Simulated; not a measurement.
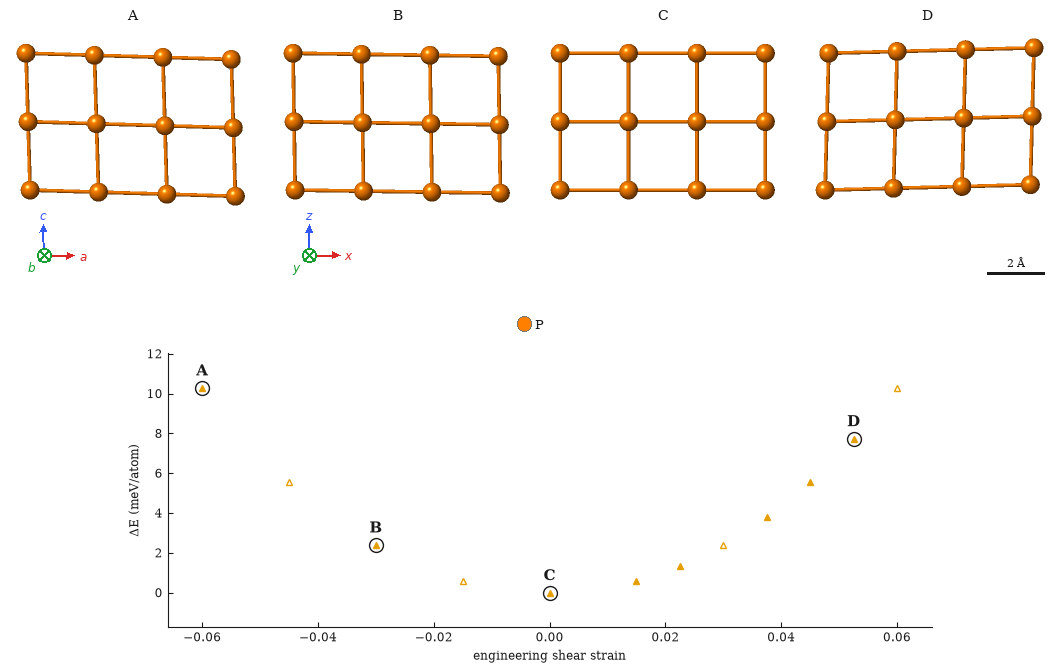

Energy scan for a crystal of P (Pm-3m), in which the cell is strained in shear in the xz plane, with the atoms kept at their fractional coordinates. x, y and z are the Cartesian axes of the input. The lettered frames are marked on the plot. Hollow markers are points alike by symmetry, not computed again. The picture is a ball-and-stick view of the cell of the calculation, repeated 3 × 4 × 2 with one cell outlined, seen along the b axis.

These are results of an electronic-structure code, DFT PBE+D3(BJ), scalar-relativistic, plane waves, PAW, not measurements. Settings: plane-wave cutoff 420 eV; k-point mesh 24 × 24 × 24; occupations gaussian; smearing width 0.15 eV; no spin polarisation. Energies (free energies at the smearing named) are counted from the relaxed crystal.

What does the scan show?

Answer. Of the computed points the lowest is at the strain 0.00, 0.0 meV/atom. The curvature at zero strain, (1/V) d²E/dε², is about 61 GPa; it is C₅₅ with clamped ions. The distortion takes the space group from Pm-3m to Cmmm. At the strain −0.06 the cell of the drawing goes a 2.407 → 2.408 Å, c 2.407 → 2.408 Å, β 90.0° → 93.4°.

Timing: 8 of the runs behind this (PBE+D3(BJ) single point) took 5.6 to 28 s of wall time each (median 19 s), on one thread of Intel Xeon Platinum 8488C (Sapphire Rapids). Launch command: `dft run input.yaml --threads 1 --pin off --max-ram 2560MiB --backend cpu --events-out ev --progress --plain --runs-dir out`. The hosts were shared, so the times are rough. The program was a development build.
